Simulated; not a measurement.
# Calculations on SnAu

## 1. A change

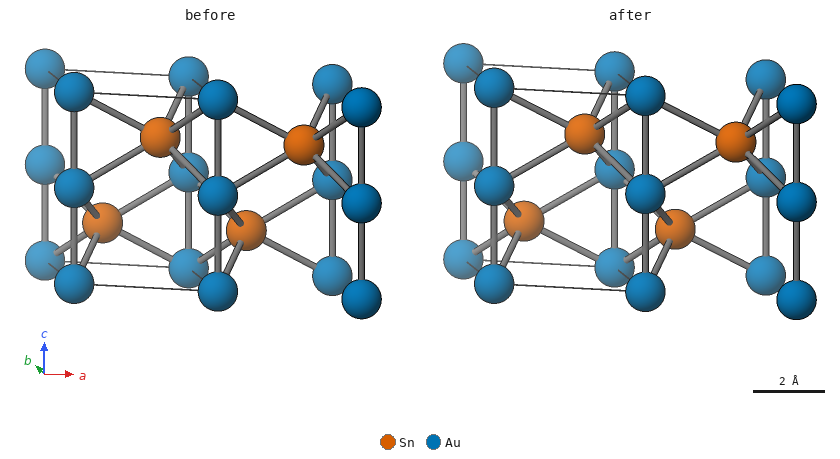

Left: a symmetric starting cell of SnAu. Right: the same structure after one change, at the same scale. The picture is a ball-and-stick view of the cell of the calculation, repeated 2 × 1 × 1 with one cell outlined, seen slightly off an axis.

Computed with DFT PBE, scalar-relativistic, plane waves, PAW. (plane-wave cutoff 420 eV; k-point mesh 12 × 12 × 8; occupations gaussian; smearing width 0.1 eV; no spin polarisation)

Question: Which change leads from the left to the right?

Answer: The cell is strained by +2.2 % along c and +5.2 % across it (volume +13.1 %), the atoms keeping their fractional coordinates. No relaxation follows. The starting cell wasn't computed here and needn't be at equilibrium, so the pressure needn't be due to the change alone.

Question: How do the computed properties respond?

Answer: The pressure is −3.0 GPa (not all of it need come from the change, since the unchanged cell can be under pressure at this level too). The principal stresses (compression positive) are −1.8 GPa along c and −3.6 GPa across it. All forces vanish by symmetry. Near-neighbour distances before and after: Au–Sn 2.846 → 2.975 Å, Au–Au 2.756 → 2.817 Å. The space group stays P6_3/mmc (No. 194).

## 2. A change

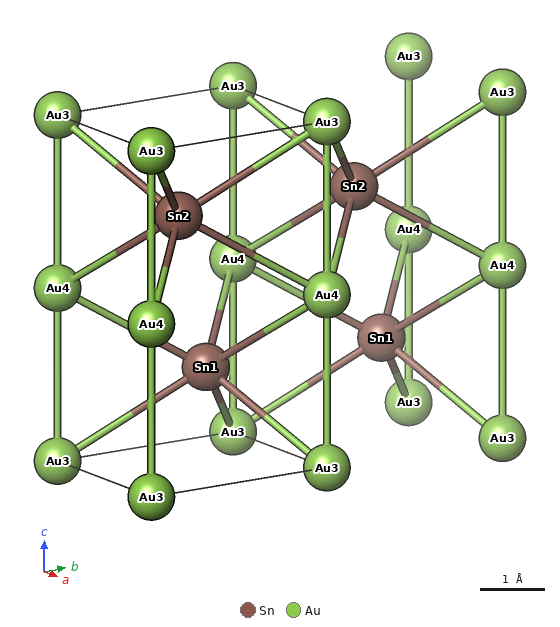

Reference structure: a symmetric starting cell of SnAu. A ball-and-stick model of the cell of the calculation, repeated 1 × 2 × 1 with one cell outlined, seen slightly off an axis.

Computed with DFT PBE, scalar-relativistic, plane waves, PAW. Set-up: plane-wave cutoff 420 eV; k-point mesh 12 × 12 × 8; occupations gaussian; smearing width 0.1 eV; no spin polarisation.

Change: The cell is strained by −3.2 % along c and −1.7 % across it (volume −6.6 %), the atoms keeping their fractional coordinates. No relaxation follows. The starting cell wasn't computed here and needn't be at equilibrium, so the pressure needn't be due to the change alone.

Predict the response.

Answer. The pressure is 15.5 GPa (not all of it need come from the change, since the unchanged cell can be under pressure at this level too). The principal stresses (compression positive) are 18.5 GPa along c and 14.0 GPa across it. All forces vanish by symmetry. Some distances before and after: Au–Au 2.756 → 2.667 Å, Au–Sn 2.846 → 2.787 Å. The space group stays P6_3/mmc (No. 194).

Drawn alike, the variant:

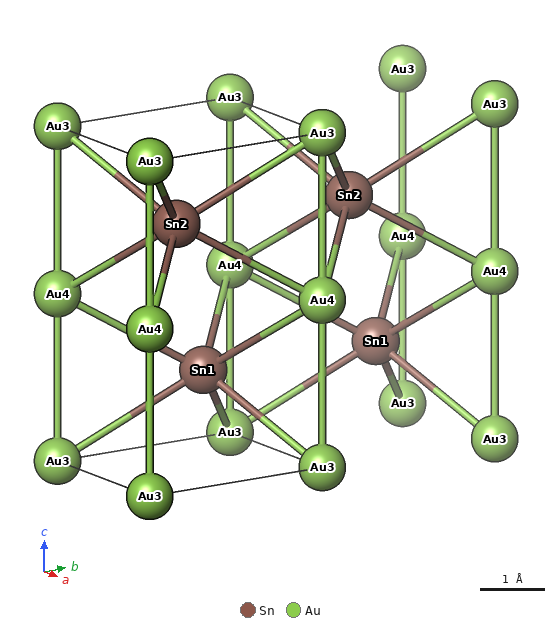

## 3. Distortion

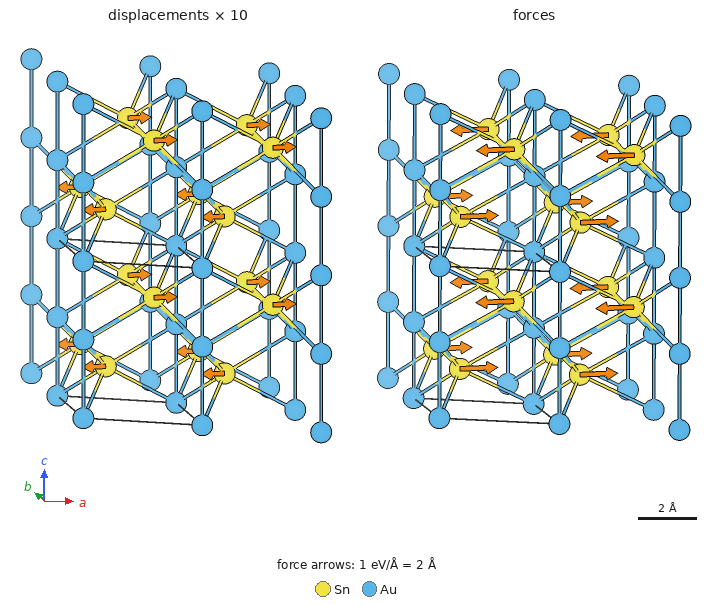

Left: a symmetric starting cell of SnAu, with orange arrows for the displacements applied to it (without the part that the change of the cell carries along). Right: the displaced structure with the computed forces. Besides, the cell is strained by +1.2 % along [2 1 0], +0.2 % along [0 2 −1], −3.9 % along [0 2 3] (volume −2.6 %). The picture is a ball-and-stick view of the cell of the calculation, repeated 2 × 2 × 2 with one cell outlined, seen slightly off an axis.

All numbers below come from DFT PBE, scalar-relativistic, plane waves, PAW. (plane-wave cutoff 420 eV; k-point mesh 10 × 10 × 8; occupations gaussian; smearing width 0.1 eV; no spin polarisation)

### Describe the distortion and the response.

The Sn atoms are displaced by 0.09 Å relative to the cell. No relaxation follows. The starting cell wasn't computed here and needn't be at equilibrium, so the pressure needn't be due to the change alone. The pressure is 10.8 GPa (not all of it need come from the change, since the unchanged cell can be under pressure at this level too). The principal stresses (compression positive) are 15.2 GPa along [0 2 3], 11.4 GPa along [0 2 −1], 5.7 GPa along [2 1 0]. The largest forces, 0.68 eV/Å, act on 2 Sn atoms of the calculation's cell. The forces point straight back along the displacements (cosine −1.00). Some distances before and after: Au–Sn 2.846 → 2.745 to 2.929 Å, Au–Au 2.756 → 2.677 Å. The space group (tolerance 0.01 Å) goes from P6_3/mmc (No. 194) to C2/c (No. 15).

Cost: 3 timed runs behind this (PBE single point; inputs of 4 atoms) took 15 to 66 s of wall time each, on one thread (processor not recorded). The program was a development build.
